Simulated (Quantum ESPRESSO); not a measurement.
## BN: 7 runs along one coordinate

System: BN (P6₃mc, 4 atoms in the cell).
Method: Kohn-Sham DFT of a periodic cell, LDA, GBRV 1.5 LDA, no spin polarisation (Quantum ESPRESSO 7.5).

The 7 runs differ only in the geometry, by an even scaling of the cell at fixed fractional positions. The structure derives from a Materials Project entry.

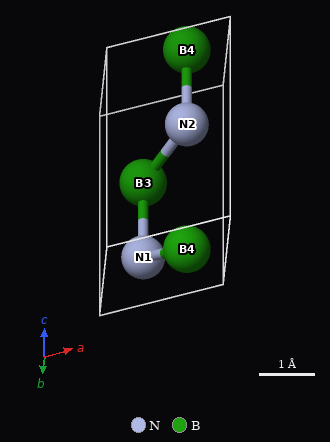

Figure 1. The structure of run 4 (ball-and-stick view of the cell of the calculation, seen at an oblique angle; atoms are numbered from 1 in the order of the input).

## Input of run 4
```
&CONTROL
  calculation = 'scf'
  prefix = 'pwscf'
  outdir = './tmp'
  pseudo_dir = './pseudo'
  tstress = .true.
  disk_io = 'nowf'
/
&SYSTEM
  ibrav = 0
  nat = 4
  ntyp = 2
  ecutwfc = 45
  ecutrho = 360
  nbnd = 14
  occupations = 'smearing'
  smearing = 'fd'
  degauss = 0.00367493
/
&ELECTRONS
  conv_thr = 8d-10
  electron_maxstep = 120
  mixing_beta = 0.5
/
ATOMIC_SPECIES
N     14.0070 n_lda_v1.2.uspp.F.UPF
B     10.8100 b_lda_v1.4.uspp.F.UPF
CELL_PARAMETERS angstrom
   2.5539396017    0.0000000000    0.0000000000
  -1.2769698009    2.2117765748    0.0000000000
   0.0000000000    0.0000000000    4.2268550000
ATOMIC_POSITIONS crystal
N      0.3333333333    0.6666666667    0.1252760000
N      0.6666666667    0.3333333333    0.6252760000
B      0.3333333333    0.6666666667    0.4997240000
B      0.6666666667    0.3333333333    0.9997240000
K_POINTS automatic
12 12 6 0 0 0
```

Command:
```bash
OMP_NUM_THREADS=1 mpirun -n 2 pw.x -nk 2 -in pw.in > pw.out
```

Lattice vectors (Å) and fractional positions of run 4:
```
   2.553940    0.000000    0.000000
  -1.276970    2.211777    0.000000
   0.000000    0.000000    4.226855
N   0.333333  0.666667  0.125276
N   0.666667  0.333333  0.625276
B   0.333333  0.666667  0.499724
B   0.666667  0.333333  0.999724
```

Run 5 differs from it as follows:
```diff
-   2.5539396017    0.0000000000    0.0000000000
-  -1.2769698009    2.2117765748    0.0000000000
-   0.0000000000    0.0000000000    4.2268550000
+   2.5708536019    0.0000000000    0.0000000000
+  -1.2854268010    2.2264245287    0.0000000000
+   0.0000000000    0.0000000000    4.2548482330
```

## Results, with one run withheld

```csv
run,volume per atom (Å³),"free energy per atom, from the lowest run given (meV)",pressure (GPa),gap on the mesh (eV)
1,5.611,5.75,12.14,4.86
2,5.730,0.00,3.13,4.90
3,5.850,0.66,−5.06,4.93
4,5.969,7.13,−12.49,4.96
5,6.088,?,?,?
6,6.208,35.44,−25.39,5.02
7,6.327,56.38,−30.96,5.04
```

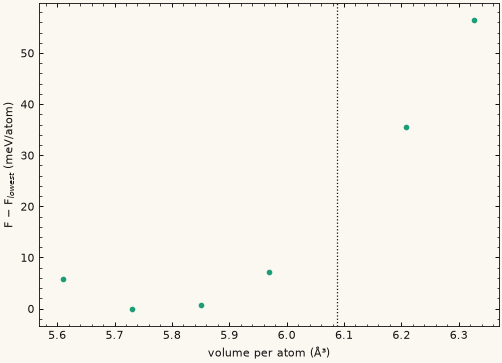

Figure 2. Free energy per atom of the runs given; the dotted line marks run 5.

Fit the runs given and predict run 5.

A cubic polynomial in V^(−2/3) (the Birch–Murnaghan form), fitted to the 6 runs given, misses them by at most 0.03 meV per atom. With x = V^(−2/3) − 0.30488 Å⁻², it reads F = 5.0496 − 1932.8 x + 1.7008e+05 x² − 1.2798e+05 x³ (meV per atom). At run 5 it gives 18.81 meV per atom, and the run itself gives 18.88. The slope of the fit gives a pressure −dF/dV of −19.08 GPa there, and the run prints −19.25 GPa. The two needn't agree exactly: the fit is approximate, and the printed stress carries an error of its own. The fit has its minimum at 5.777 Å³ per atom, where V d²F/dV² gives 399 GPa. Cell shape and fractional positions are held, so this is the stiffness under even scaling; the relaxed bulk modulus wasn't computed. The gap on the mesh goes, without turning, from 4.86 eV in run 1 to 5.04 eV in run 7; run 5 has 4.99 eV. These are gaps of this functional on this mesh, which can miss the band edges; they aren't the measured gap.

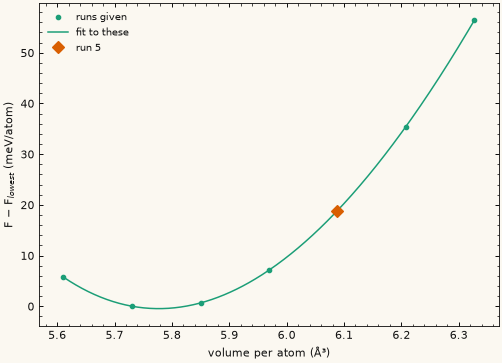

Figure 3. The fit and the withheld run.

## Some lines of the output (run 5)
```
[...]
     number of k points=    76  Fermi-Dirac smearing, width (Ry)=  0.0037
     total energy              =     -53.38768965 Ry
     total energy              =     -53.47295795 Ry
     total energy              =     -53.47565397 Ry
     total energy              =     -53.47601565 Ry
     total energy              =     -53.47609231 Ry
     total energy              =     -53.47611386 Ry
     total energy              =     -53.47611423 Ry
     total energy              =     -53.47611427 Ry
     the Fermi energy is    12.5341 ev
!    total energy              =     -53.47611427 Ry
     The total energy is F=E-TS. E is the sum of the following terms:
     Computing stress (Cartesian axis) and pressure
          total   stress  (Ry/bohr**3)                   (kbar)     P=     -192.50
```

Cost: 7 timed runs behind this (LDA single point; inputs of 4 atoms) took 7.4 to 9.1 s of wall time each (median 8.2 s), on 2 MPI ranks of Arm Neoverse V1. The hosts were shared with other jobs, which can slow a run.
